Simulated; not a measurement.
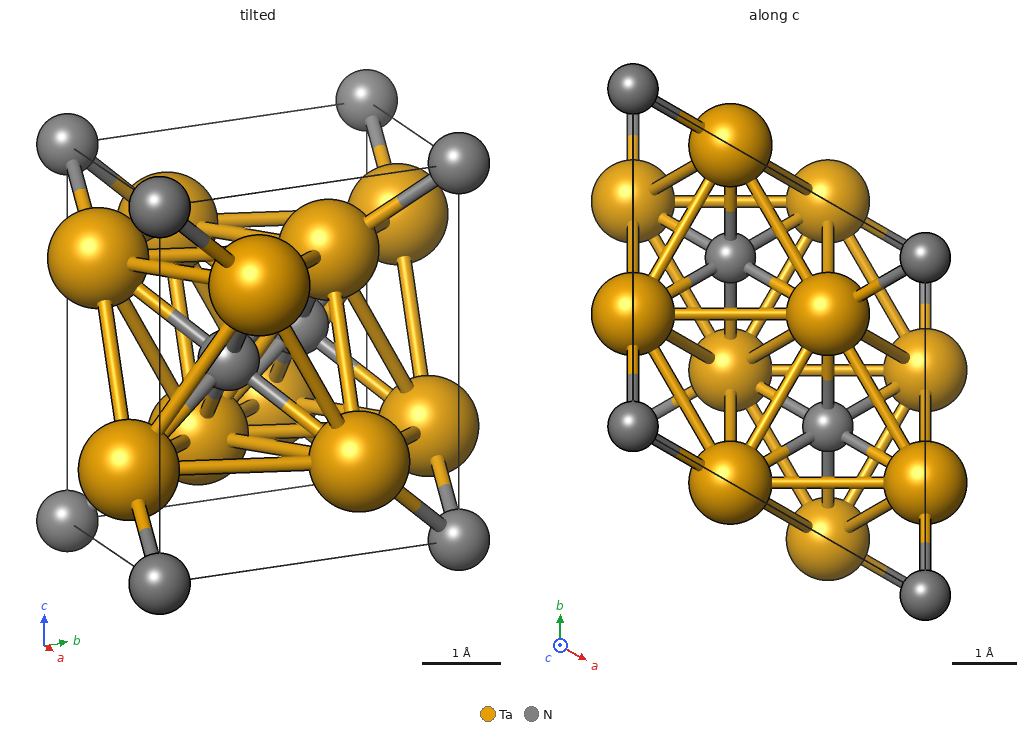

Ball-and-stick representation of a periodic structure, projected slightly off an axis and along the c axis. The wireframe shows the conventional unit cell. Cell: a = 5.29 Å, b = 5.29 Å, c = 4.93 Å, α = 90.00°, β = 90.00°, γ = 120.00°.

It goes back to a structure listed in the Materials Project. Earlier steps of the study, as a rule a relaxation of our own, may have changed the cell and positions, so they can lie some per cent off the listed ones. It was the input of a calculation with the program.

### What can be read from this drawing?

Chemical formula Ta2N. Space group: P-31m (No. 162). Lattice: primitive hexagonal. There are 9 atoms in the cell: 6 Ta, 3 N. Ta is coordinated by twelve Ta and three N (about 3.0 to 3.1 Å to Ta, 2.2 Å to N). Each N atom is coordinated by six Ta in an octahedral arrangement at about 2.1 Å. The bonds build a three-dimensional framework.

Level of theory and settings: unnamed code, DFT r2SCAN, scalar-relativistic, plane waves, PAW, 500 eV cutoff, a 12×12×8 k-point mesh, Gaussian smearing of 0.1 eV, no spin polarisation.

### Is it conducting or gapped at this level?

No gap: in this calculation bands cross the Fermi level.

### How are the electrons shared out in a Bader analysis?

Ta +0.93 e; N -1.86 e.

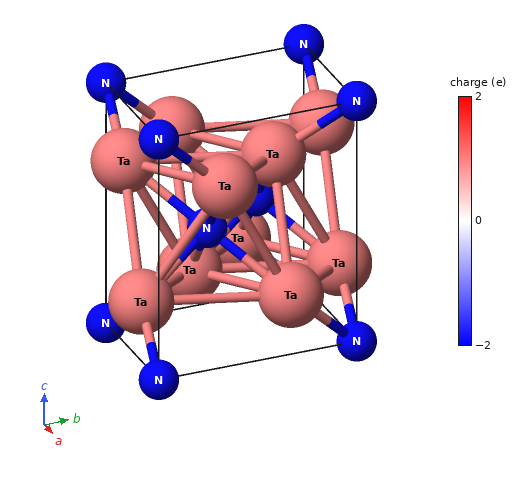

The atoms coloured by those charges. The run's cell of 9 atoms is drawn.

### Are forces and stress small enough to call this relaxed?

Yes. All forces vanish to within 0.01 eV/Å. The pressure is 0.0 GPa, close to zero.

Time and hardware: the r2SCAN single point behind this (9 atoms in its input) took 4 min of wall time on 2 threads of Arm Neoverse V2, with a peak memory of 2.4 GiB. The command was `dft run input.yaml --threads 2 --pin off --max-ram 5120MiB --backend cpu --events-out ev --progress --plain --runs-dir out`. The host was shared, so the time is rough. The program was a development build.
